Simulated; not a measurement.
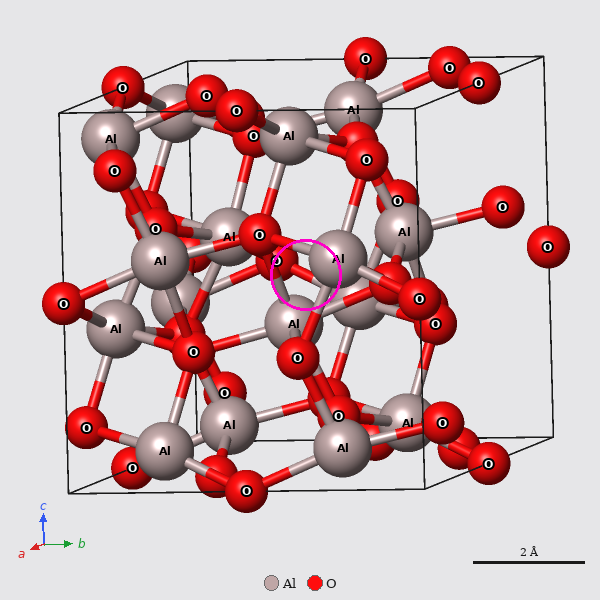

Drawn in the ball-and-stick manner and seen slightly off an axis. The edges of the supercell are marked. The host is Al$_{2}$O$_{3}$, in a cell of 40 sites, and the cell is neutral. A ring marks the defect's site.

Q: Which defect is modelled here, and what are its neighbours?

A: An oxygen vacancy. Around the empty site lie four Al at about 1.8 to 2.0 Å.

The numbers come from an electronic-structure code, DFT PBE, scalar-relativistic, plane waves, PAW, using plane waves up to 420 eV, k-point mesh 2×2×2, Gaussian smearing of 0.02 eV, collinear spins.

Q: Does a spin moment come with the defect?

A: No net moment in this solution.

The atoms were relaxed in the host's cell with DFT PBE, scalar-relativistic, plane waves, PAW.

Time and hardware: the PBE relaxation behind this (39 atoms in its input) needed 54 s (wall time) on 8 threads of Arm Neoverse V1, with a peak memory of 1.8 GiB. The machine was shared with other jobs. The program was a development build.
